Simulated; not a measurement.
# Run report: CrCuO2, single-point calculation (part 2 of 2)

CrCuO2 (R-3m, 4 atoms in the cell); DFT PBEsol+U, scalar-relativistic, plane waves, PAW, Ueff = 7 eV on Cr atom 1 d; Ueff = 7 eV on Cu atom 2 d, spin-polarised; cutoff 420 eV, 7×7×7 k-mesh, Gaussian smearing of 0.05 eV, collinear spins. The structure derives from an entry of the Crystallography Open Database. It belongs to a series of runs on one base structure; here: random orbitals: random, high filling.

Geometry of the input (Å; fractional positions):
```
1.4867  0.8583  5.7000
-1.4867  0.8583  5.7000
0.0000  -1.7167  5.7000
Cr 0.5000  0.5000  0.5000
Cu 0.0000  0.0000  0.0000
O  0.1079  0.1079  0.1079
O  0.8921  0.8921  0.8921
```

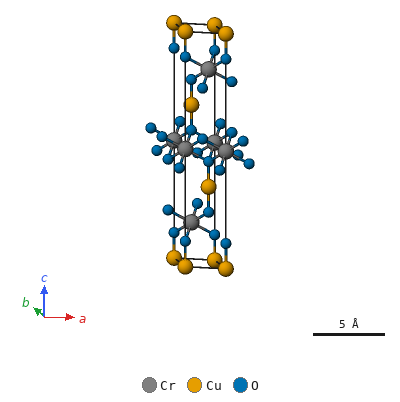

Figure 1. The structure as given in the input (ball-and-stick view of the cell 3 times as large as that of the calculation, set on its symmetry axes, seen slightly off an axis; bonded neighbours outside the cell are drawn too).

### The program's output, continued
```
SCF iter   1: F=—  HF=-11049.913848 eV  |F-HF|=—  |Δ(HF+E_count)|=         —  Δρ=7.88e-2 (↑7.88e-2 ↓5.84e-2)  dr2=1.25e0  dr2_m=1.27e0  M=3.851 μB ∫|m|=4.281 μB  β_m=0.30  ethr=2.79e-3  ⟨swp⟩=1.0  Hψ=47433  notcnv=0
preconditioner: auto → Kerker (q_TF=auto, 2.742 Å⁻¹)  [metal: Δε(μ)=0.004 eV  Ē_g=13.570 eV  σ=0.050 eV  W_gap=0.04  n_scr=16 (ndim 8)  ℏωp=30.3 eV  f_vac=0.000  D(μ)=2.16/eV (n_scr^D=22)]
spin=Collinear: Kerker preconditioning applied to the charge; magnetization (m = ρ↑ − ρ↓) channel mixes plain (no charge-response kernel on spin).
SCF iter   2: F=—  HF=-11050.225327 eV  |F-HF|=—  |Δ(HF+E_count)|=   3.11e-1  Δρ=6.24e-2 (↑6.24e-2 ↓5.17e-2)  dr2=8.39e-1  dr2_m=1.06e0  M=3.456 μB ∫|m|=4.091 μB  β_m=0.30  ethr=2.79e-3  ⟨swp⟩=2.0  Hψ=12900  notcnv=0
SCF iter   3: F=—  HF=-11050.382489 eV  |F-HF|=—  |Δ(HF+E_count)|=   1.57e-1  Δρ=4.02e-2 (↑4.02e-2 ↓3.08e-2)  dr2=4.21e-1  dr2_m=2.86e-1  M=3.769 μB ∫|m|=4.292 μB  β_m=0.30  ethr=1.86e-3  ⟨swp⟩=2.0  Hψ=15095  notcnv=0  defer=458
SCF iter   4: F=—  HF=-11050.443334 eV  |F-HF|=—  |Δ(HF+E_count)|=   6.08e-2  Δρ=2.19e-2 (↑2.19e-2 ↓2.00e-2)  dr2=4.16e-2  dr2_m=1.58e-1  M=3.697 μB ∫|m|=4.277 μB  β_m=0.30  ethr=9.35e-4  ⟨swp⟩=2.1  Hψ=16158  notcnv=0  defer=471
SCF iter   5: F=—  HF=-11050.484530 eV  |F-HF|=—  |Δ(HF+E_count)|=   4.12e-2  Δρ=1.76e-2 (↑1.68e-2 ↓1.76e-2)  dr2=2.75e-2  dr2_m=1.14e-1  M=3.620 μB ∫|m|=4.237 μB  β_m=0.30  ethr=9.24e-5  ⟨swp⟩=2.3  Hψ=18853  notcnv=0  defer=461
SCF iter   6: F=—  HF=-11050.509675 eV  |F-HF|=—  |Δ(HF+E_count)|=   2.51e-2  Δρ=1.28e-2 (↑1.11e-2 ↓1.28e-2)  dr2=1.50e-2  dr2_m=5.42e-2  M=3.630 μB ∫|m|=4.252 μB  β_m=1.00  ethr=6.11e-5  ⟨swp⟩=1.5  Hψ=11428  notcnv=0  defer=460
Mixer restart at iter 6: flushing history
SCF iter   7: F=—  HF=-11051.530961 eV  |F-HF|=—  |Δ(HF+E_count)|=         —  Δρ=5.77e-2 (↑2.38e-2 ↓5.77e-2)  dr2=1.88e0  dr2_m=3.84e-1  M=3.000 μB ∫|m|=3.873 μB  β_m=0.30  ethr=3.33e-5  ⟨swp⟩=2.0  Hψ=19546  notcnv=0  defer=460
SCF iter   8: F=—  HF=-11052.493015 eV  |F-HF|=—  |Δ(HF+E_count)|=   9.62e-1  Δρ=3.77e-2 (↑2.06e-2 ↓3.77e-2)  dr2=7.71e-1  dr2_m=2.55e-1  M=3.000 μB ∫|m|=3.804 μB  β_m=0.30  ethr=3.33e-5  ⟨swp⟩=3.0  Hψ=24374  notcnv=0  defer=488
SCF iter   9: F=—  HF=-11053.102469 eV  |F-HF|=—  |Δ(HF+E_count)|=   6.09e-1  Δρ=2.33e-2 (↑2.18e-2 ↓2.33e-2)  dr2=2.03e-1  dr2_m=1.75e-1  M=3.000 μB ∫|m|=3.769 μB  β_m=0.30  ethr=3.33e-5  ⟨swp⟩=2.2  Hψ=22383  notcnv=0  defer=557
SCF iter  10: F=—  HF=-11053.569110 eV  |F-HF|=—  |Δ(HF+E_count)|=   4.67e-1  Δρ=2.06e-2 (↑2.06e-2 ↓1.59e-2)  dr2=3.30e-2  dr2_m=1.25e-1  M=3.000 μB ∫|m|=3.735 μB  β_m=0.30  ethr=3.33e-5  ⟨swp⟩=2.2  Hψ=20198  notcnv=0  defer=569
SCF iter  11: F=—  HF=-11054.011145 eV  |F-HF|=—  |Δ(HF+E_count)|=   4.42e-1  Δρ=2.02e-2 (↑2.02e-2 ↓1.04e-2)  dr2=2.85e-2  dr2_m=9.01e-2  M=3.000 μB ∫|m|=3.688 μB  β_m=0.30  ethr=3.33e-5  ⟨swp⟩=2.0  Hψ=20527  notcnv=0  defer=612
Mixer restart at iter 11: flushing history
spin-set hold released at iteration 11 (site moments contracting): the magnetisation degrees of freedom join the quasi-Newton model from the next iteration; the mixer history was flushed
SCF iter  12: F=—  HF=-11054.357396 eV  |F-HF|=—  |Δ(HF+E_count)|=   3.46e-1  Δρ=1.80e-2 (↑1.80e-2 ↓8.97e-3)  dr2=1.85e-2  dr2_m=6.88e-2  M=3.000 μB ∫|m|=3.649 μB  β_m=0.45  ethr=3.33e-5  ⟨swp⟩=2.0  Hψ=14113  notcnv=0  defer=612
SCF iter  13: F=—  HF=-11055.209721 eV  |F-HF|=—  |Δ(HF+E_count)|=   8.52e-1  Δρ=1.42e-2 (↑1.42e-2 ↓2.29e-3)  dr2=3.17e-2  dr2_m=2.35e-2  M=3.000 μB ∫|m|=3.507 μB  β_m=0.82  ethr=3.33e-5  ⟨swp⟩=2.1  Hψ=21737  notcnv=0  defer=631
SCF iter  14: F=—  HF=-11055.536623 eV  |F-HF|=—  |Δ(HF+E_count)|=   3.27e-1  Δρ=1.24e-2 (↑1.24e-2 ↓1.19e-2)  dr2=1.25e-1  dr2_m=4.56e-3  M=3.000 μB ∫|m|=3.424 μB  β_m=0.78  ethr=3.33e-5  ⟨swp⟩=2.5  Hψ=21339  notcnv=0  defer=638
SCF iter  15: F=—  HF=-11055.531196 eV  |F-HF|=—  |Δ(HF+E_count)|=   5.43e-3  Δρ=7.28e-3 (↑7.28e-3 ↓3.94e-3)  dr2=2.42e-2  dr2_m=2.70e-3  M=3.000 μB ∫|m|=3.421 μB  β_m=0.81  ethr=3.33e-5  ⟨swp⟩=2.4  Hψ=21703  notcnv=0  defer=639
SCF iter  16: F=—  HF=-11055.571971 eV  |F-HF|=—  |Δ(HF+E_count)|=   4.08e-2  Δρ=3.90e-3 (↑3.90e-3 ↓1.84e-3)  dr2=9.12e-3  dr2_m=7.23e-4  M=3.000 μB ∫|m|=3.369 μB  β_m=0.72  ethr=3.33e-5  ⟨swp⟩=2.0  Hψ=20707  notcnv=0  defer=639
SCF iter  17: F=—  HF=-11055.574750 eV  |F-HF|=—  |Δ(HF+E_count)|=   2.78e-3  Δρ=1.22e-3 (↑1.22e-3 ↓3.72e-4)  dr2=2.49e-4  dr2_m=1.38e-4  M=3.000 μB ∫|m|=3.353 μB  β_m=0.86  ethr=2.03e-5  ⟨swp⟩=2.0  Hψ=18346  notcnv=0  defer=639
SCF iter  18: F=—  HF=-11055.575819 eV  |F-HF|=—  |Δ(HF+E_count)|=   1.07e-3  Δρ=5.43e-4 (↑5.43e-4 ↓1.07e-4)  dr2=4.09e-5  dr2_m=3.22e-5  M=3.000 μB ∫|m|=3.364 μB  β_m=0.93  ethr=5.54e-7  ⟨swp⟩=2.0  Hψ=17243  notcnv=0  defer=639
SCF iter  19: F=—  HF=-11055.576332 eV  |F-HF|=—  |Δ(HF+E_count)|=   5.13e-4  Δρ=3.23e-4 (↑3.23e-4 ↓1.35e-4)  dr2=1.20e-5  dr2_m=1.50e-5  M=3.000 μB ∫|m|=3.364 μB  β_m=0.97  ethr=9.10e-8  ⟨swp⟩=2.0  Hψ=15970  notcnv=0  defer=639
SCF iter  20: F=—  HF=-11055.576482 eV  |F-HF|=—  |Δ(HF+E_count)|=   1.50e-4  Δρ=6.71e-5 (↑6.71e-5 ↓3.15e-5)  dr2=2.72e-6  dr2_m=2.56e-7  M=3.000 μB ∫|m|=3.363 μB  β_m=0.90  ethr=2.67e-8  ⟨swp⟩=2.0  Hψ=16938  notcnv=0  defer=639
SCF iter  21: F=—  HF=-11055.576484 eV  |F-HF|=—  |Δ(HF+E_count)|=   1.39e-6  Δρ=3.49e-5 (↑3.49e-5 ↓2.03e-5)  dr2=7.56e-7  dr2_m=4.65e-8  M=3.000 μB ∫|m|=3.364 μB  β_m=0.95  ethr=6.04e-9  ⟨swp⟩=2.0  Hψ=17129  notcnv=0  defer=639
SCF iter  22: F=—  HF=-11055.576484 eV  |F-HF|=—  |Δ(HF+E_count)|=   2.04e-7  Δρ=2.10e-5 (↑2.10e-5 ↓1.87e-5)  dr2=4.27e-7  dr2_m=3.61e-9  M=3.000 μB ∫|m|=3.364 μB  β_m=0.97  ethr=1.68e-9  ⟨swp⟩=2.3  Hψ=16090  notcnv=0  defer=639
SCF iter  23: F=-11055.576484 eV  HF=-11055.576484 eV  |F-HF|=7.84e-8  |Δ(HF+E_count)|=   6.28e-8  Δρ=1.05e-5 (↑1.05e-5 ↓9.59e-6)  dr2=8.46e-8  dr2_m=1.14e-9  M=3.000 μB ∫|m|=3.364 μB  ethr=2.22e-10  ⟨swp⟩=7.2  Hψ=45093  notcnv=0
WARN: hamiltonian.hubbard: on 2 of 4 specified blocks the occupation matrix of this SCF's result fails the test of the specified filling. At site 0 ↑ (sites count from 0 in the list of atoms of the cell that this SCF solves) the least filled combination of the orbitals specified full has occupation 0.341, and the fullest combination of the orbitals specified empty has occupation 0.913; the filling counts as kept where the first is at least 0.75 and exceeds the second by more than 0.25. The same holds at site 1 ↓. The state of this SCF's result may not hold the specified filling, though these bounds can also misjudge a state that does. This warning does not say which state is lower in energy, or whether the specified filling is a self-consistent state at all; see hamiltonian.hubbard.sites[].starting_ns, Limitations, and scf.initial_density.shell_occupations in the input reference
SCF 1 converged in 23 iterations: F = -11055.576484 eV  dr2 = 8.46e-8
  greatest PAW one-centre occupation: 1.000 electrons in one spin orbital (limit 2), on the Cr atom at site 0 (counted from 0), in its partial waves of l = 0
SCF converged after 23 iterations
Magnetization: 3.0000 μB (24.0000 up, 21.0000 down)
Absolute magnetization: 3.3647 μB (∫|ρ↑−ρ↓|, with the PAW one-centre terms)
Spin contamination: 0.0516 ħ² per cell (⟨S²⟩ above its minimum at these occupations)
Per-site moments (μB) at R_I (Å): [(2.5482323468136903, 0.8204702169048109), (-0.007515742176713455, 0.7612409550824089), (-0.07863791872767868, 0.76124095508241), (-0.07863791872767864, 0.7612409550824089)]
Free energy (F): -11055.576484 eV
Harris-Foulkes:  -11055.576484 eV  (|F-HF|=7.84e-8)
Internal energy: -11055.576484 eV  (E = F + TS)
E sigma→0 (E₀):  -11055.576484 eV
Fermi energy:    11.535204 eV
--- Per-component energies (eV) ---
  E_band       = -703.618342
  E_kinetic    = 990.505414
  E_local      = -6914.823808  (includes V_loc(G=0)·N_el)
  E_nonlocal   = 582.581887
  E_hartree    = 2965.398432
  E_xc         = -369.975910
  E_vxc        = -475.515649  (∫ρ·V_xc dr)
  E_hubbard    = 4.130373  (on-site DFT+U / exact-exchange correction)
  E_vhub       = -40.845359  (the Hubbard potential's part of the band-sum identity)
  E_paw        = -3108.426462  (= ΣΔE_a)
  E_vpaw       = -776.298216  (= ΣTr[D̂ρ^β])
  E_aug_tail   = 0.005518  (compensation charges beyond the density's cutoff)
  E_ewald      = -5205.408706
  E_core_change = 0.436778  (= ΣΔE_core)
  E_smearing   = -0.000000  (= −TS)
  E_closure    = -0.000000  (closes the sum)
  Σ components = -11055.576484   (vs F -11055.576484, Δ=0.00e0)
--- Specified on-site occupations, and those of the state reported ---
  electrons in the specified blocks: 12.7500 specified, 14.0304 found
  site 1 (l=d) ↓: largest change of an orbital's occupation 0.9513; electrons 3.9000 specified, 4.8942 found; spectral distance 0.8891
  site 0 (l=d) ↑: largest change of an orbital's occupation 0.9231; electrons 3.9000 specified, 3.6520 found; spectral distance 0.7072
  site 0 (l=d) ↓: largest change of an orbital's occupation 0.1883; electrons 0.1000 specified, 0.5979 found; spectral distance 0.2755
  site 1 (l=d) ↑: largest change of an orbital's occupation 0.0647; electrons 4.8500 specified, 4.8862 found; spectral distance 0.0821
--- Forces (eV/Å), atoms counted from 1 ---
  atom   1  Cr     0.00000000     0.00000000     0.00000000
  atom   2  Cu     0.00000000     0.00000000     0.00000000
  atom   3  O     -0.00004068    -0.00003165     0.16095191
  atom   4  O      0.00004068     0.00003165    -0.16095191
  max |Σ_I F_I| component: 0.00e0 eV/Å
--- Stress (GPa, compression-positive) ---
        4.371930       0.000121       0.000078
        0.000143       4.371634      -0.000152
        0.000018      -0.000178       4.489225
  P = ⅓ Tr σ = 4.4109 GPa (44.109 kbar)
--- Band table (eV; the first three rows and the last of 344) ---
  k-point 0 ↑: bands = ["-98.8082", "-62.1058", "-56.3945", "-56.3586", "-56.3586", "-33.5068", "-33.4700", "-33.4699", "-8.4737", "-6.7635", "2.1981", "4.8489", "4.8491", "6.4031", "6.7893", "6.7894", "7.0482", "7.0482", "7.8786", "8.1907", "8.1908", "8.3565", "9.0933", "9.0934", "13.5311", "14.6158", "14.6159", "18.1567", "20.0449", "24.0382"]
  k-point 1 ↑: bands = ["-98.8074", "-62.0977", "-56.3943", "-56.3612", "-56.3593", "-33.5058", "-33.5010", "-33.4778", "-8.2565", "-6.7607", "2.5251", "4.3095", "5.0945", "6.2733", "6.5879", "6.6658", "6.9673", "7.1558", "7.8316", "7.9023", "8.3133", "8.5169", "8.9766", "9.3809", "13.8122", "14.2309", "14.5234", "18.9885", "20.5034", "24.4637"]
  k-point 2 ↑: bands = ["-98.8059", "-62.0861", "-56.3936", "-56.3670", "-56.3608", "-33.5830", "-33.4950", "-33.4876", "-7.7345", "-6.7761", "3.2129", "3.6454", "5.4129", "5.7021", "6.3468", "6.3873", "6.6928", "7.4144", "7.5419", "7.8444", "8.4742", "8.9363", "9.1015", "9.4322", "13.6504", "14.4021", "14.4740", "20.4016", "20.6075", "22.6456"]
  k-point 171 ↓: bands = ["-98.8171", "-58.9236", "-56.4088", "-56.3800", "-56.3715", "-30.6109", "-30.4517", "-30.3247", "-7.1761", "-6.9217", "4.7002", "5.0820", "5.7552", "6.4336", "6.4420", "7.1078", "7.3763", "7.6668", "8.4859", "8.9255", "9.9469", "14.0507", "15.7225", "16.3690", "16.4159", "16.7183", "17.0539", "18.5007", "22.2960", "23.8007"]
Occupation matrices written to [file]
--- Löwdin populations: 4 sites ---
  site symbol       q [e]    m [muB]
     0     Cr     12.6531     3.0923
     1     Cu     18.4761     0.0219
     2      O      6.8401    -0.0801
     3      O      6.8401    -0.0801
  spilling = 0.004237 (of n_electrons = 45.000000)
--- Occupation matrices: 2 shells (run DFT+U table (all-electron-ortho-atomic); ε = 6.59e-3) ---
  Cr0 d_3D: site group D3d (-3m)
  Cr0 d_3D up     Tr n = 3.6520  λ = 0.341 0.341 0.990 0.990 0.991  [2× xz 0.31 Eg(1.00) | 3× z2 0.33 Eg(0.67)]
  Cr0 d_3D dn     Tr n = 0.5979  λ = 0.053 0.064 0.064 0.208 0.208  [z2 1.00 A1g(1.00) | 2× xy 0.29 Eg(1.00) | 2× xz 0.29 Eg(1.00)]
  specified occupation → Cr0 d_3D up: matrix, ‖Δ‖_F = 1.2603, Tr Δ = +0.2480, displaced = 1.0879, d_λ = 0.7072; orbital distance = 1.1756
  specified occupation → Cr0 d_3D dn: matrix, ‖Δ‖_F = 0.2755, Tr Δ = -0.4979, displaced = 0.2489, d_λ = 0.2755; orbital distance = 0.0000
  Cu1 d_3D: site group D3d (-3m)
  Cu1 d_3D up     Tr n = 4.8862  λ = 0.905 0.994 0.994 0.996 0.996  [z2 1.00 A1g(1.00) | 4× xz 0.25 Eg(1.00)]
  Cu1 d_3D dn     Tr n = 4.8942  λ = 0.908 0.996 0.996 0.997 0.997  [z2 1.00 A1g(1.00) | 4× xz 0.25 Eg(1.00)]
  specified occupation → Cu1 d_3D up: matrix, ‖Δ‖_F = 0.0821, Tr Δ = -0.0362, displaced = 0.0828, d_λ = 0.0821; orbital distance = 0.0000
  specified occupation → Cu1 d_3D dn: matrix, ‖Δ‖_F = 0.9532, Tr Δ = -0.9942, displaced = 0.5344, d_λ = 0.8891; orbital distance = 1.1809
  Tr n, λ and their labels are of the run-group-symmetrised matrices; stabiliser: 12 of 24 elements of G0×{1,Θ} (closed), max defect 5.9e-5 at τ = 1.4e-3
```

### Results in brief

```csv
quantity,value
outcome,converged
space group (tolerance 0.01 Å),R-3m (166)
electrons treated,45
free energy,−11055.5765 eV
Fermi energy,11.535 eV
gap on the k-point mesh,2.49 eV
net moment of the cell,3.00 μB
integrated absolute moment,3.36 μB
pressure,4.41 GPa
largest force (length of the vector),0.161 eV/Å
hardware,"2 threads of Arm Neoverse V2, 24 GiB of memory available, shared host"
wall time,34 s (CPU time 66 s)
peak memory,0.71 GiB
```

The program warns: the typed occupations were not kept; the occupation matrices lower the symmetry.
